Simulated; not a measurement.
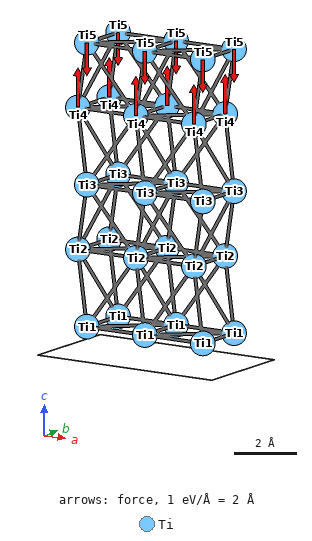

Starting geometry of a slab of composition Ti (cut from the P6_3/mmc phase) with the computed forces as red arrows. A ball-and-stick model of the 3 × 2 repeat of the cell, outlined in the plane, without the vacuum, seen slightly off an axis.

Case: clean slab, lower half held. The slab is the (0 0 1) face of Ti. 2 atoms are held fixed.

All numbers below come from an electronic-structure code, DFT r2SCAN, scalar-relativistic, plane waves, PAW. Set-up: plane-wave cutoff 500 eV; k-point mesh 12 × 12 × 1; occupations gaussian; smearing width 0.1 eV; no spin polarisation; dipole correction; atoms relaxed in a fixed cell; force threshold 0.03 eV/Å; at most 70 steps.

Question: What follows when this structure is relaxed?

Answer: It isn't relaxed: the largest force vector, on Ti4, is 0.66 eV/Å. The atoms end up moving mostly along the starting forces (cosine between the two patterns 0.99). Ti5 moves most: 0.089 Å along the normal (−c). The cell stays as it was. Some distances before and after: Ti4–Ti5 2.872 → 2.737 Å, Ti3–Ti4 2.872 → 2.926 Å, Ti2–Ti3 2.872 → 2.883 Å. The energy falls by 57.3 meV per cell of the calculation in 2 accepted moves (3 points after the start). The largest force component left free by the constraints goes from 0.66 to 0.019 eV/Å. 1 step only repeated the SCF at the same geometry.

Cost: a run of the r2SCAN relaxation behind this (5 atoms in its input) took 35 s (wall time) on 2 threads of Intel Xeon 6975P-C (Granite Rapids), with a peak memory of 1 GiB. Command: `dft run input.yaml --threads 2 --pin off --max-ram 5120MiB --backend cpu --events-out ev --progress --plain --runs-dir out`. The host was shared, and the program was a development build.
